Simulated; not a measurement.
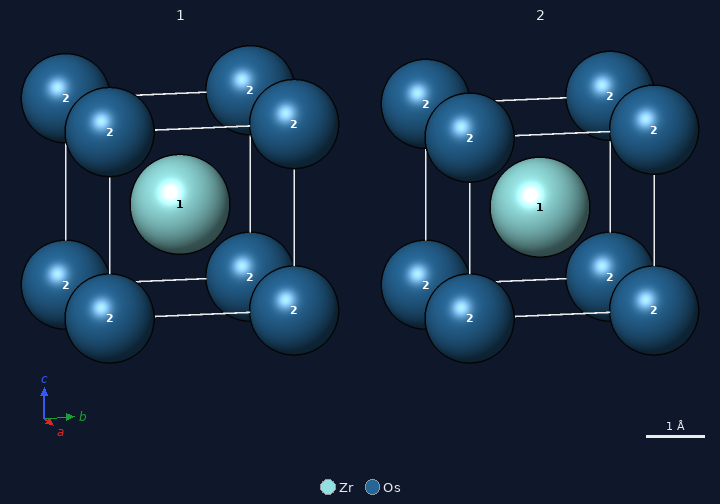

Two geometries of a crystal of ZrOs (set up in Pm-3m): one is the relaxed structure, the other was perturbed away from it. Style: spheres-only. Shown: the cell of the calculation, slightly off an axis.

Theory: DFT r2SCAN, scalar-relativistic, plane waves, PAW. Settings: plane-wave cutoff 500 eV; k-point mesh 16 × 16 × 16; occupations gaussian; smearing width 0.1 eV; no spin polarisation.

Q: Which one is perturbed?

A: Structure 2 is the perturbed one. Strain along c alone, −3.0 %, is applied. Symmetry leaves the atoms no freedom, so this is a single point. Some distances before and after: Zr–Zr 3.273 → 3.175 to 3.273 Å, Os–Os 3.273 → 3.175 to 3.273 Å, Os–Zr 2.834 → 2.806 Å. The space group (tolerance 0.01 Å) goes from Pm-3m (No. 221) to P4/mmm (No. 123). It costs 20.5 meV per atom. The pressure goes from 0.1 to 7.1 GPa. The principal stresses (compression positive) are 12.9 GPa along c and 4.2 GPa across it. All forces vanish by symmetry.

Of two of the runs behind this (r2SCAN single point; inputs of 2 atoms), the shorter took 11 s of wall time and the longer 24 s, on one thread of Arm Neoverse V1. The hosts were shared, and the program was a development build.
